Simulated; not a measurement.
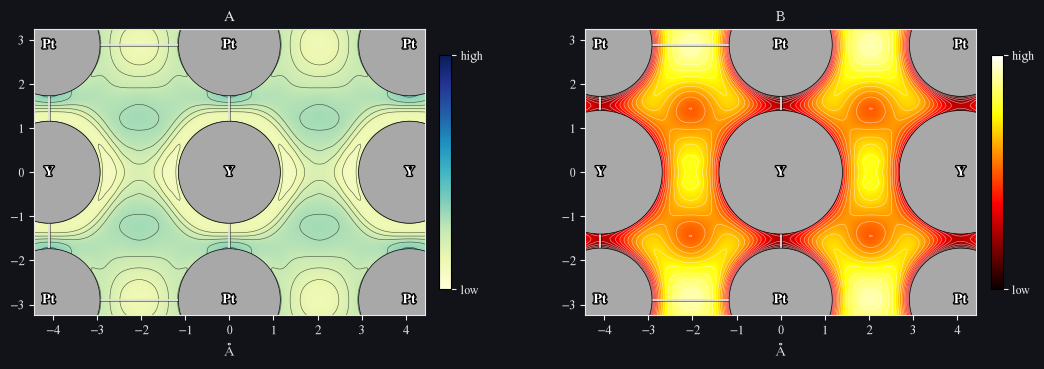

YPt3: 2 fields on the (101) plane of the conventional cell, with unlabelled colour scales. Grey discs cover the atomic cores.

Space group Pm-3m; computed pressure about 5 GPa in this cell; computed without spin polarisation.

All numbers below come from DFT, PAW plane waves, PBE.

**The panels show electron localisation function and electrostatic potential energy of an electron in some order. Assign them.**

Panel A: electron localisation function. Panel B: electrostatic potential energy of an electron (low next to the atoms, rising into the space between them). From the grid: Y–Pt (2.89 Å): the ELF is about 0.20 at the midpoint; no shared electron pair shows on this line.

Time and hardware: the run behind this (4 atoms in its input) took 30 s on one thread (processor not recorded). The program was a development build.
